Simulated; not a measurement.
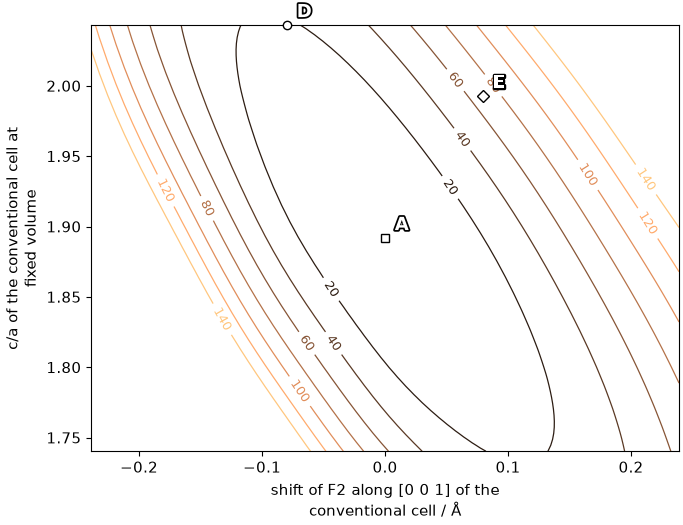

PbF4 (I4/mmm, No. 139; 5 atoms in the cell). 
- The energy is mapped over a free internal coordinate and the cell.
- The first coordinate is: shift of F2 along [0 0 1] of the conventional cell, Cartesian (0 0 1), its symmetry partners moved as symmetry demands (measured in the relaxed cell); the second: c/a of the conventional cell at fixed volume.
- Nothing is relaxed (all other coordinates fixed).
- Grid: 7 × 7 points.
- Points are written as (first, second).
- All energies are given in meV/atom relative to the lowest grid point.
- The band gap closes in part of the range.
- These are results of DFT PBE+D3(BJ), scalar-relativistic, plane waves, PAW, not measurements. Settings: cutoff 520 eV, k-mesh 10×10×10, gaussian smearing 0.05 eV, no spin polarisation.

In the figure: contour lines labelled in meV/atom (none above 140), lettered points. Between grid points the surface is interpolated.

### Is D the lowest point of the computed grid?

No. D lies 18 meV/atom above the lowest grid point, which is at (0.000 Å, 1.892).

### What kind of point is each of A, E: minimum, saddle, maximum or slope?

A: minimum; E: on a slope. (In these two coordinates alone; a stationary point may lie a little off the grid point.)

### Rank the lettered points by energy, lowest first.

A (0 meV/atom), D (18 meV/atom), E (69 meV/atom).

Run time: the run behind this (5 atoms in its input) took 14 min of wall time on one thread of Arm Neoverse V1. Launch command: `dft run input.yaml --threads 1 --pin off --max-ram 2048MiB --backend cpu --events-out ev --progress --plain --runs-dir out`. The host was shared, and the program was a development build.
